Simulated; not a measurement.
# Geometry relaxation of W5C (part 1 of 2)

The run: geometry relaxation of W5C (slab, 6 atoms in the cell). Method and program: DFT PBEsol, scalar-relativistic, plane waves, PAW, no spin polarisation.

The structure derives from an entry of the Crystallography Open Database. The input holds or restrains some coordinates. It belongs to a series of runs on one base structure; here: C put at a bridge W-W site. Figures and captions count atoms from 1; the log counts them from 0 in places.

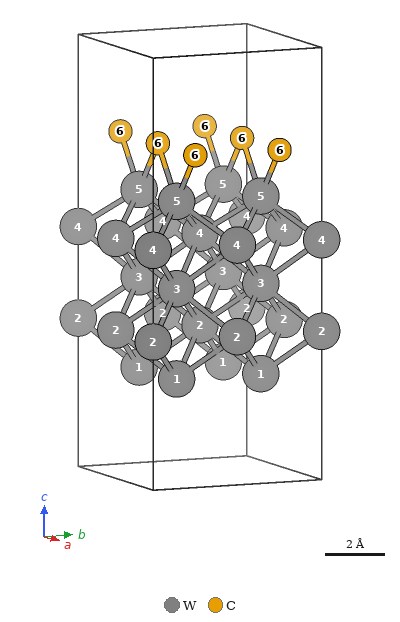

The starting structure (ball-and-stick view of the 2 × 2 repeat of the cell, with the vacuum cut short, seen slightly off an axis; atoms are numbered from 1 in the order of the input). An atom can appear more than once, as a periodic image.

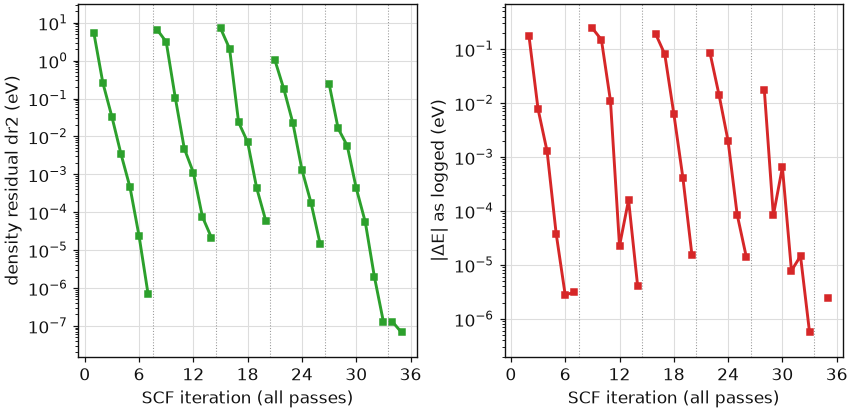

Convergence of the self-consistent field: density residual dr2 and size of the energy change against the SCF iteration. The dotted lines part the SCF passes of the relaxation: geometry steps, rejected trials and re-solves on a re-selected basis. The 6 passes take 2 to 7 iterations each, 35 in all.

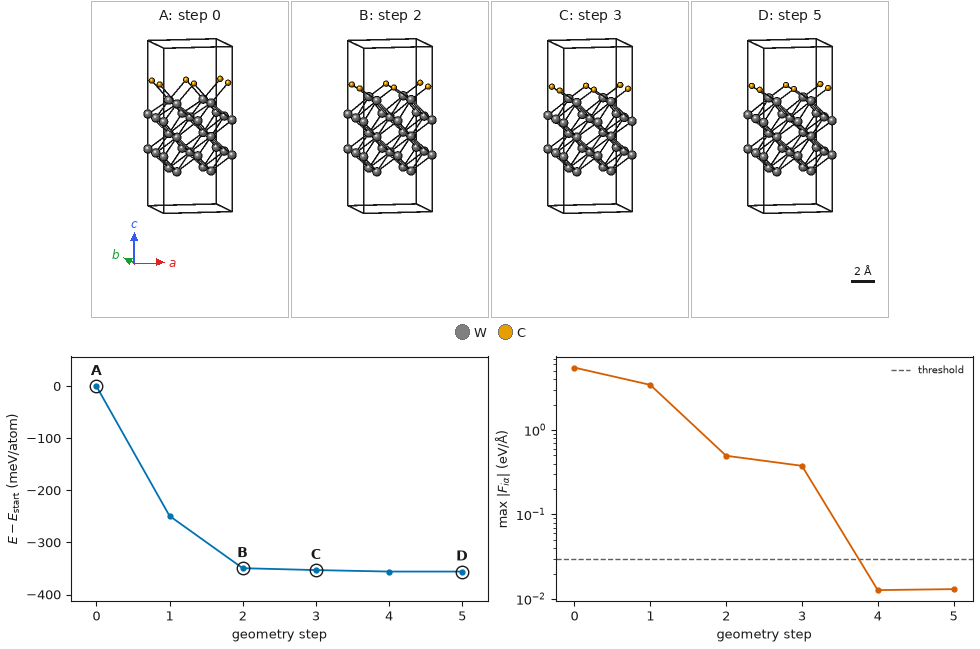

Frames of the restrained relaxation (ball-and-stick view of the 2 × 2 repeat of the cell, with the vacuum cut short, seen slightly off an axis) above the curves, on which the letters mark them (the first geometry is step 0 here and step 1 in the log).

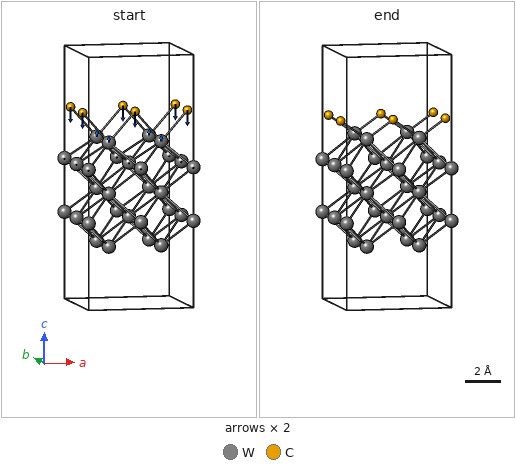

Before (left) and after (right) the restrained relaxation, at one scale (ball-and-stick view of the 2 × 2 repeat of the cell, with the vacuum cut short, seen slightly off an axis). The blue arrows give the displacements, magnified 2 times. Over 5 geometry steps the energy falls by 356 meV per atom. Largest force component left free by the constraints: 5.5 eV/Å at the start, 0.013 eV/Å at the end. C6 moves most: 0.48 Å. By element the largest moves are C 0.48 Å, W 0.20 Å. The cell doesn't change. Distances before and after: W5–C6 2.393 → 1.935 Å, W4–W5 2.632 → 2.782 Å, W3–W4 2.759 → 2.703 Å, W2–W3 2.712 → 2.730 Å. Among the angles that change: C6–W5–C6 82.5° → 109.2°, W5–C6–W5 82.5° → 109.2°, W4–W5–W4 115.9° → 106.6°. (Atoms are counted from 1 in the order of the input.)

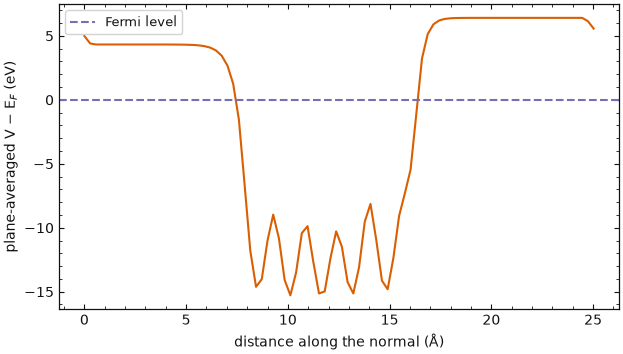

Plane average of the electrostatic potential energy of an electron across the cell, from the Fermi level. The vacuum level lies 6.41 eV above the Fermi level on the upper side and 4.33 eV on the lower.

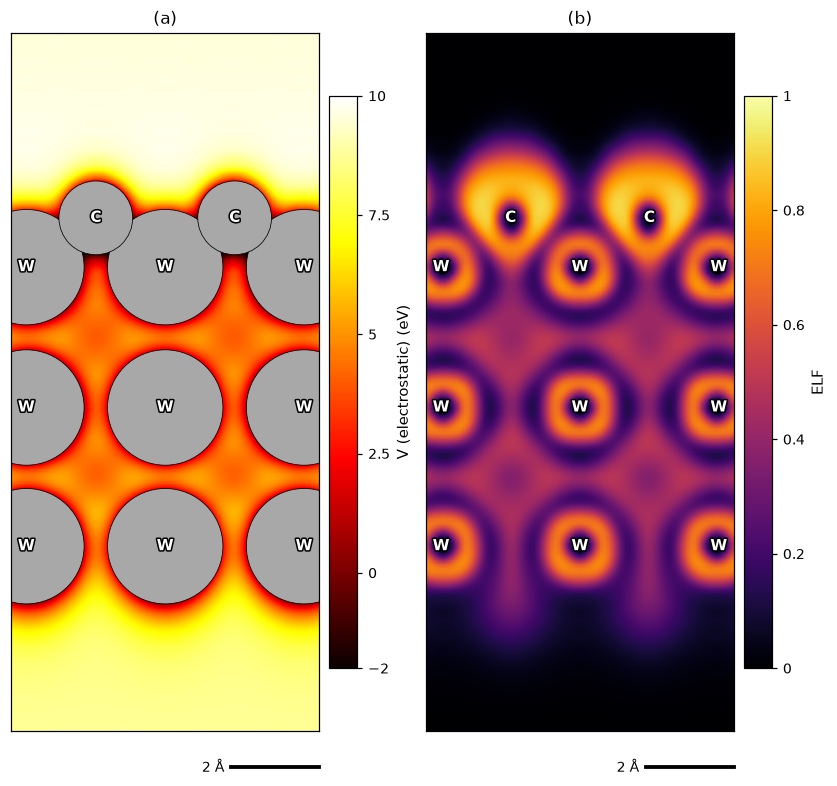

(a) electrostatic potential energy of an electron; (b) ELF on the (010) plane of the calculation cell, a cut from vacuum to vacuum. Grey discs, where drawn, cover atomic cores. W–C (1.93 Å): the ELF is about 0.40 at the midpoint. The strong features right at W lie inside the PAW spheres (semicore, d or f shells) and say nothing about bonding. The fields are those of the smooth PAW valence density.

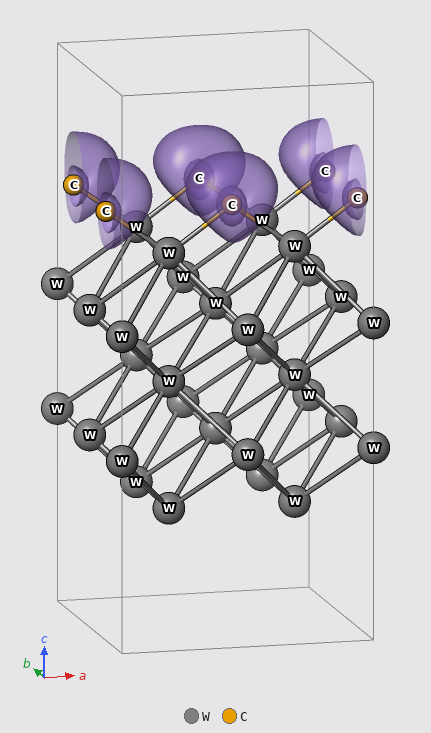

Isosurface of the ELF at 0.65 (purple), seen slightly off an axis. Only the valence region is drawn (cores and ρ < 0.01 e/Å³ removed). Sticks mark near contacts. Values along some short contacts: W–C (1.93 Å): the ELF is about 0.40 at the midpoint. W–W (2.70 Å): the ELF is about 0.40 at the midpoint (no shared electron pair).

These pictures come from the run below.

Input
```yaml
crystal:
  lattice:
    - [3.1543602768, 0.0, 0.0]
    - [0.0, 3.1543602768, 0.0]
    - [0.0, 0.0, 25.3087205537]
  atoms:
    - { symbol: W, position: [0.5, 0.5, 0.3358526158] }
    - { symbol: W, position: [0.0, 0.0, 0.3981702717] }
    - { symbol: W, position: [0.5, 0.5, 0.4591284181] }
    - { symbol: W, position: [0.0, 0.0, 0.5233039978] }
    - { symbol: W, position: [0.5, 0.5, 0.5784891153] }
    - { symbol: C, position: [0.0, 0.5, 0.6496108457] }
basis:
  ecutwfc: 420
kpoints:
  mp_grid: { grid: [9, 9, 1] }
hamiltonian:
  xc: pbesol
scf:
  occupations: { method: gaussian, width: 0.1 }
output:
  forces: true
  eigenvalues: true
  write_density: true
  write_potential: true
  elf: true
  volumetric_format: npy
relax:
  adjacent_minimum: "off"
  f_tol: 0.03
  max_steps: 70
  constraints: [{ sites: [0, 1] }]
efield:
  axis: 3
  dipole_correction: true
  ramp_width: 0.04
```

Command:
```bash
dft run input.yaml --threads 2 --pin off --max-ram 5120MiB --backend cpu --events-out ev --progress --plain --runs-dir out
```

What the program printed
```
Engine: dft, x86_64-unknown-linux-gnu
Pseudopotentials: kind: paw
Pseudopotential: W, paw, valence charge 14, recommended cutoff 420 eV (normal), W.paw
Pseudopotential: C, paw, valence charge 4, recommended cutoff 420 eV (normal), C.paw
Functional definition: PBEsol
  exchange = pbesol_x
  correlation = pbesol_c
Crystal: 6 atoms, lattice volume = 251.821 Å³
Basis set: ecut = 420 eV, 4957 PW (Γ), exchange–correlation on 48×48×360 points (8 copies of the dense FFT grid, shifted against one another)
Bands: 45, of which v1, the nominal top of the filled ones, is band 37 counted from 1 (36 counted from 0)
Symmetry: 4 space group operations
Space group: Pmm2 (ITA 25), of the structure as read, at distance tolerance 6.3e-5 Å
k-points: 25 of 81
Non-local potential: W, projectors of the file, l = 0: 3, l = 1: 2, l = 2: 2, l = 3: 1
Non-local potential: C, projectors of the file, l = 0: 2, l = 1: 2, l = 2: 1
PAW form: soft (Blöchl's): semilocal exchange-correlation on the pseudo side does not see the compensation charge
PAW frozen core: W, regenerated for the run's functional, and the local potential with it (the file was generated under x = pbe(κ = 0.804, μ = 0.2195149727645171), c = pbe(β = 0.06672455060314922))
PAW frozen core: C, regenerated for the run's functional, and the local potential with it (the file was generated under x = pbe(κ = 0.804, μ = 0.2195149727645171), c = pbe(β = 0.06672455060314922))
PAW one-centre angular grid: W, 590 points (default); XC on 64 Gauss nodes
PAW one-centre angular grid: C, 110 points (default); XC on 64 Gauss nodes
Initial density: superposition of atomic densities (neutral atoms: chi_scale 0, normalization atom), corrected by the library's trained network
Initial wavefunctions: pseudopotential atomic-orbital guess
Functional: x = pbesol(κ = 0.804, μ = 0.12345679012345678), c = pbesol(β = 0.046)
SCF iter   1: F=—  HF=-51520.589127 eV  |F-HF|=—  |Δ(HF+E_count)|=         —  Δρ=1.63e-2  dr2=5.46e0  ethr=1.77e-3  p=-0.161 e·Å  D=-1.16e-1 V/Å  ΔV_dip=2.93 eV  dr2_dipole=1.97e0  V_vac-E_F(+/−)=7.29/4.35 eV  ⟨swp⟩=9.0  Hψ=5619  notcnv=0
efield: sawtooth ramp at fractional position 0.9727 (placed from the atoms, in the widest stretch of the axis that holds none; the zero of the levels goes with the place), width 0.0400; the density the first Hamiltonian is built on has a dipole p = -0.161 e·Å; the dipole correction subtracts the counter field D = -1.16e-1 V/Å, which shifts the + side's vacuum level by +2.93 eV against the − side's; the planar-averaged density in the ramp window peaks in size at 1.7e-5 e/Å³
preconditioner: auto → LDOS  [metal: Δε(μ)=0.017 eV  Ē_g=4.723 eV  σ=0.100 eV  W_gap=0.10  n_scr=44 (ndim 8)  ℏωp=13.6 eV  f_vac=0.561  D(μ)=7.04/eV (n_scr^D=54)  β→1.0]
SCF iter   2: F=—  HF=-51520.416276 eV  |F-HF|=—  |Δ(HF+E_count)|=   1.73e-1  Δρ=5.16e-3  dr2=2.59e-1  ethr=1.77e-3  p=-0.116 e·Å  D=-8.36e-2 V/Å  ΔV_dip=2.12 eV  dr2_dipole=8.39e-2  V_vac-E_F(+/−)=6.55/4.43 eV  ⟨swp⟩=2.2  Hψ=1504  notcnv=0  defer=41
SCF iter   3: F=—  HF=-51520.408554 eV  |F-HF|=—  |Δ(HF+E_count)|=   7.72e-3  Δρ=1.88e-3  dr2=3.29e-2  ethr=3.50e-4  p=-0.123 e·Å  D=-8.84e-2 V/Å  ΔV_dip=2.24 eV  dr2_dipole=5.76e-4  V_vac-E_F(+/−)=6.64/4.40 eV  ⟨swp⟩=2.1  Hψ=1563  notcnv=0  defer=47
SCF iter   4: F=—  HF=-51520.407283 eV  |F-HF|=—  |Δ(HF+E_count)|=   1.27e-3  Δρ=5.13e-4  dr2=3.45e-3  ethr=4.44e-5  p=-0.122 e·Å  D=-8.77e-2 V/Å  ΔV_dip=2.22 eV  dr2_dipole=7.36e-4  V_vac-E_F(+/−)=6.63/4.41 eV  ⟨swp⟩=2.0  Hψ=1415  notcnv=0  defer=46
SCF iter   5: F=—  HF=-51520.407321 eV  |F-HF|=—  |Δ(HF+E_count)|=   3.80e-5  Δρ=2.24e-4  dr2=4.53e-4  ethr=4.66e-6  p=-0.122 e·Å  D=-8.79e-2 V/Å  ΔV_dip=2.23 eV  dr2_dipole=2.03e-5  V_vac-E_F(+/−)=6.63/4.40 eV  ⟨swp⟩=2.0  Hψ=1511  notcnv=0  defer=44
SCF iter   6: F=—  HF=-51520.407323 eV  |F-HF|=—  |Δ(HF+E_count)|=   2.77e-6  Δρ=5.07e-5  dr2=2.35e-5  ethr=6.12e-7  p=-0.122 e·Å  D=-8.80e-2 V/Å  ΔV_dip=2.23 eV  dr2_dipole=1.51e-7  V_vac-E_F(+/−)=6.63/4.40 eV  ⟨swp⟩=2.0  Hψ=1392  notcnv=0  defer=44
SCF iter   7: F=-51520.407327 eV  HF=-51520.407327 eV  |F-HF|=5.74e-7  |Δ(HF+E_count)|=   3.13e-6  Δρ=1.15e-5  dr2=6.79e-7  ethr=3.04e-8  p=-0.122 e·Å  D=-8.80e-2 V/Å  ΔV_dip=2.23 eV  dr2_dipole=2.10e-8  V_vac-E_F(+/−)=6.63/4.40 eV  ⟨swp⟩=24.4  Hψ=12695  notcnv=0
SCF 1 converged in 7 iterations: F = -51520.407327 eV  dr2 = 6.79e-7
  Residual-converged pass: ⟨swp⟩=1.0  Hψ=1226  notcnv=0  max |occ|·‖R‖ = 7.1e-9 eV (tolerance 1.0e-8 eV)  dr2=6.79e-7  dr2_onsite=2.66e-9  max |Δocc| = 3.0e-10
  greatest PAW one-centre occupation: 1.000 electrons in one spin orbital (limit 2), on the W atom at site 1 (counted from 0), in its partial waves of l = 0
relax step   1: F+E_penalty+E_count = -51520.40732717 eV  Δ(F+E_penalty+E_count) = +0.000e0 eV  max|allowed force component| = 5.476e0 eV/Å  Δτ_max = 0.0000 Å  (7 SCF iters, dr2 threshold 2.25e-5 eV, accepted)
Initial density: handed on by an earlier stage of this run
Initial wavefunctions: those handed on with the density
SCF iter   1: F=—  HF=-51522.306896 eV  |F-HF|=—  |Δ(HF+E_count)|=         —  Δρ=2.33e-2  dr2=6.55e0  ethr=3.10e-3  p=-0.122 e·Å  D=-8.80e-2 V/Å  ΔV_dip=2.23 eV  dr2_dipole=1.80e0  V_vac-E_F(+/−)=6.72/4.50 eV  ⟨swp⟩=6.2  Hψ=3211  notcnv=0  defer=16
efield: sawtooth ramp at fractional position 0.9727 (handed on by an earlier solve), width 0.0400; the density the first Hamiltonian is built on has a dipole p = -0.122 e·Å; the dipole correction subtracts the counter field D = -8.80e-2 V/Å, which shifts the + side's vacuum level by +2.23 eV against the − side's; the planar-averaged density in the ramp window peaks in size at 2.6e-6 e/Å³
preconditioner: auto → LDOS  [metal: Δε(μ)=0.026 eV  Ē_g=4.814 eV  σ=0.100 eV  W_gap=0.15  n_scr=44 (ndim 8)  ℏωp=13.6 eV  f_vac=0.564  D(μ)=5.44/eV (n_scr^D=14)  β→1.0]
SCF iter   2: F=—  HF=-51522.062433 eV  |F-HF|=—  |Δ(HF+E_count)|=   2.44e-1  Δρ=1.49e-2  dr2=3.13e0  ethr=3.10e-3  p=-0.151 e·Å  D=-1.09e-1 V/Å  ΔV_dip=2.75 eV  dr2_dipole=9.89e-1  V_vac-E_F(+/−)=7.03/4.28 eV  ⟨swp⟩=2.5  Hψ=1935  notcnv=0  defer=40
SCF iter   3: F=—  HF=-51521.913177 eV  |F-HF|=—  |Δ(HF+E_count)|=   1.49e-1  Δρ=2.99e-3  dr2=1.06e-1  ethr=3.10e-3  p=-0.130 e·Å  D=-9.38e-2 V/Å  ΔV_dip=2.37 eV  dr2_dipole=3.60e-2  V_vac-E_F(+/−)=6.74/4.37 eV  ⟨swp⟩=2.0  Hψ=1629  notcnv=0  defer=37
SCF iter   4: F=—  HF=-51521.902146 eV  |F-HF|=—  |Δ(HF+E_count)|=   1.10e-2  Δρ=5.96e-4  dr2=4.75e-3  ethr=1.43e-4  p=-0.131 e·Å  D=-9.44e-2 V/Å  ΔV_dip=2.39 eV  dr2_dipole=1.01e-3  V_vac-E_F(+/−)=6.74/4.35 eV  ⟨swp⟩=2.4  Hψ=1744  notcnv=0  defer=40
SCF iter   5: F=—  HF=-51521.902124 eV  |F-HF|=—  |Δ(HF+E_count)|=   2.24e-5  Δρ=4.32e-4  dr2=1.11e-3  ethr=6.42e-6  p=-0.129 e·Å  D=-9.29e-2 V/Å  ΔV_dip=2.35 eV  dr2_dipole=9.97e-6  V_vac-E_F(+/−)=6.68/4.33 eV  ⟨swp⟩=2.6  Hψ=1737  notcnv=0  defer=40
SCF iter   6: F=—  HF=-51521.901964 eV  |F-HF|=—  |Δ(HF+E_count)|=   1.60e-4  Δρ=7.88e-5  dr2=7.56e-5  ethr=1.50e-6  p=-0.129 e·Å  D=-9.26e-2 V/Å  ΔV_dip=2.34 eV  dr2_dipole=2.53e-5  V_vac-E_F(+/−)=6.68/4.33 eV  ⟨swp⟩=2.8  Hψ=1873  notcnv=0  defer=40
SCF iter   7: F=-51521.901953 eV  HF=-51521.901968 eV  |F-HF|=1.53e-5  |Δ(HF+E_count)|=   4.11e-6  Δρ=5.14e-5  dr2=2.12e-5  ethr=1.02e-7  p=-0.128 e·Å  D=-9.23e-2 V/Å  ΔV_dip=2.34 eV  dr2_dipole=9.71e-9  V_vac-E_F(+/−)=6.67/4.33 eV  ⟨swp⟩=25.7  Hψ=13968  notcnv=0
SCF 2 converged in 7 iterations: F = -51521.901953 eV  dr2 = 2.12e-5
  greatest PAW one-centre occupation: 1.000 electrons in one spin orbital (limit 2), on the W atom at site 4 (counted from 0), in its partial waves of l = 0
relax step   2: F+E_penalty+E_count = -51521.90195261 eV  Δ(F+E_penalty+E_count) = -1.495e0 eV  max|allowed force component| = 3.422e0 eV/Å  Δτ_max = 0.1950 Å  (7 SCF iters, dr2 threshold 1.00e-4 eV, accepted)
SCF iter   1: F=—  HF=-51522.781597 eV  |F-HF|=—  |Δ(HF+E_count)|=         —  Δρ=1.97e-2  dr2=7.18e0  ethr=3.10e-3  p=-0.128 e·Å  D=-9.23e-2 V/Å  ΔV_dip=2.34 eV  dr2_dipole=2.82e0  V_vac-E_F(+/−)=6.77/4.44 eV  ⟨swp⟩=6.4  Hψ=3075  notcnv=0  defer=15
efield: sawtooth ramp at fractional position 0.9727 (handed on by an earlier solve), width 0.0400; the density the first Hamiltonian is built on has a dipole p = -0.128 e·Å; the dipole correction subtracts the counter field D = -9.23e-2 V/Å, which shifts the + side's vacuum level by +2.34 eV against the − side's; the planar-averaged density in the ramp window peaks in size at 1.3e-6 e/Å³
preconditioner: auto → LDOS  [metal: Δε(μ)=0.006 eV  Ē_g=4.942 eV  σ=0.100 eV  W_gap=0.03  n_scr=44 (ndim 8)  ℏωp=13.6 eV  f_vac=0.570  D(μ)=4.96/eV (n_scr^D=14)  β→1.0]
SCF iter   2: F=—  HF=-51522.591247 eV  |F-HF|=—  |Δ(HF+E_count)|=   1.90e-1  Δρ=1.14e-2  dr2=2.07e0  ethr=3.10e-3  p=-0.138 e·Å  D=-9.92e-2 V/Å  ΔV_dip=2.51 eV  dr2_dipole=8.21e-1  V_vac-E_F(+/−)=6.74/4.23 eV  ⟨swp⟩=2.1  Hψ=1907  notcnv=0  defer=37
SCF iter   3: F=—  HF=-51522.510791 eV  |F-HF|=—  |Δ(HF+E_count)|=   8.05e-2  Δρ=2.16e-3  dr2=2.35e-2  ethr=2.80e-3  p=-0.125 e·Å  D=-9.02e-2 V/Å  ΔV_dip=2.28 eV  dr2_dipole=5.06e-4  V_vac-E_F(+/−)=6.59/4.31 eV  ⟨swp⟩=2.0  Hψ=1650  notcnv=0  defer=39
SCF iter   4: F=—  HF=-51522.504446 eV  |F-HF|=—  |Δ(HF+E_count)|=   6.35e-3  Δρ=9.57e-4  dr2=7.04e-3  ethr=3.18e-5  p=-0.122 e·Å  D=-8.79e-2 V/Å  ΔV_dip=2.23 eV  dr2_dipole=8.89e-4  V_vac-E_F(+/−)=6.53/4.30 eV  ⟨swp⟩=3.0  Hψ=2121  notcnv=0  defer=42
SCF iter   5: F=—  HF=-51522.504029 eV  |F-HF|=—  |Δ(HF+E_count)|=   4.16e-4  Δρ=2.97e-4  dr2=4.31e-4  ethr=9.51e-6  p=-0.119 e·Å  D=-8.57e-2 V/Å  ΔV_dip=2.17 eV  dr2_dipole=1.24e-5  V_vac-E_F(+/−)=6.47/4.30 eV  ⟨swp⟩=2.0  Hψ=1404  notcnv=0  defer=42
SCF iter   6: F=-51522.503969 eV  HF=-51522.504014 eV  |F-HF|=4.47e-5  |Δ(HF+E_count)|=   1.54e-5  Δρ=8.56e-5  dr2=5.97e-5  ethr=1.35e-7  p=-0.118 e·Å  D=-8.48e-2 V/Å  ΔV_dip=2.15 eV  dr2_dipole=2.26e-6  V_vac-E_F(+/−)=6.45/4.30 eV  ⟨swp⟩=23.8  Hψ=13792  notcnv=0
SCF 3 converged in 6 iterations: F = -51522.503969 eV  dr2 = 5.97e-5
```

Time and hardware: the PBEsol relaxation behind this (6 atoms in its input) took 85 s of wall time on 2 threads of Intel Xeon Platinum 8259CL (Skylake/Cascade Lake), with a peak memory of 0.64 GiB. The host was shared with other jobs. The program was a development build.
